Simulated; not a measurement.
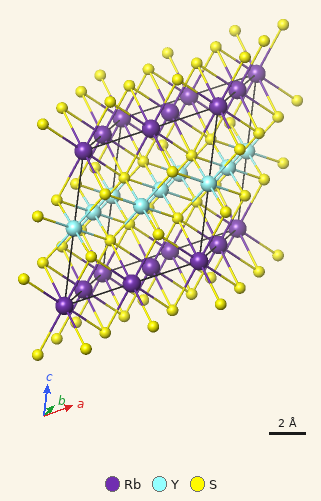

Starting frame of a dynamics run of a 16-atom cell of RbYS2 (set up in R-3m). The picture is a ball-and-stick view of the reduced simulation cell, seen slightly off an axis. Bonds to atoms that aren't drawn are left out. Lengths and directions refer to the drawn axes.

Method: DFT PBE, scalar-relativistic, plane waves, PAW.

Input
```yaml
crystal:
  lattice:
    - [4.0444029692, 7.0051114289, 0.0]
    - [8.0888059383, 0.0, 0.0]
    - [4.0444029692, 2.3350371429, -7.6089]
  atoms:
    - { symbol: Rb, position: [0.0, 0.0, 0.0] }
    - { symbol: Rb, position: [0.0, 0.5, 0.0] }
    - { symbol: Rb, position: [0.5, 0.0, 0.0] }
    - { symbol: Rb, position: [0.5, 0.5, 0.0] }
    - { symbol: "Y", position: [0.5, 0.5, 0.5] }
    - { symbol: "Y", position: [0.5, 0.0, 0.5] }
    - { symbol: "Y", position: [0.0, 0.5, 0.5] }
    - { symbol: "Y", position: [0.0, 0.0, 0.5] }
    - { symbol: S, position: [0.2309, 0.2309, 0.3073] }
    - { symbol: S, position: [0.2309, 0.7309, 0.3073] }
    - { symbol: S, position: [0.7309, 0.2309, 0.3073] }
    - { symbol: S, position: [0.7309, 0.7309, 0.3073] }
    - { symbol: S, position: [0.7691, 0.7691, 0.6927] }
    - { symbol: S, position: [0.7691, 0.2691, 0.6927] }
    - { symbol: S, position: [0.2691, 0.7691, 0.6927] }
    - { symbol: S, position: [0.2691, 0.2691, 0.6927] }
basis:
  ecutwfc: 420
kpoints:
  mp_grid: { grid: [2, 2, 2], shift: [0.5, 0.5, 0.5] }
hamiltonian:
  xc: pbe
scf:
  occupations: { method: fermi_dirac, width: 0.02 }
  lower_state_search: "off"
  convergence: { dr2_threshold: 1.0e-07 }
output:
  forces: true
  stress: true
md:
  timestep: 6.0
  n_steps: 46
  ensemble: nvt_langevin
  temperature: 200.0
  initial_velocities: maxwell_boltzmann
  seed: 61589
  friction: 0.05
```

Launched with:
```bash
dft run input.yaml --threads 4 --pin off --max-ram 5120MiB --backend cpu --events-out ev --progress --plain --runs-dir out
```

> What does the trajectory do?

The mean temperature in the second half is 206 K (standard deviation 29 K). The potential energy in the second half lies on average 24.0 meV per atom above the first frame. The mean pressure there is 1.7 GPa. In the second half of the run the atoms are, in the root-mean-square, this far from where they began (common drift taken out): Rb 0.15 Å, S 0.11 Å, Y 0.09 Å. That is small against the typical shortest distance between atoms in the first frame, about 2.8 Å: the atoms vibrate about their sites and the arrangement holds. The time step of 6 fs is long for the fastest vibrations here (lightest element sulfur).

Along the run (each row but the first and the last is the mean over the interval that it begins):

```tsv
time (fs)	potential energy (meV/atom)	T (K)	p (GPa)
0.0	0.0	188	1.4
24.0	15.9	153	2.1
48.0	17.4	158	1.9
72.0	13.6	228	1.4
96.0	22.4	194	1.5
120.0	25.1	172	1.8
144.0	21.7	172	1.9
168.0	21.3	218	1.9
192.0	23.9	237	1.7
216.0	23.9	207	1.4
240.0	25.0	217	1.4
264.0	28.6	196	1.5
```

The paths of the atoms, magnified 3 times:

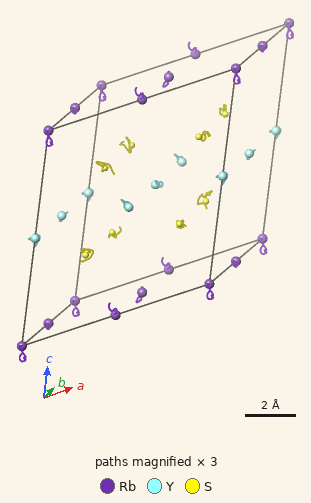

The run took 2.6 min on 4 threads of Arm Neoverse V1, on a shared host, peak memory 1 GiB.
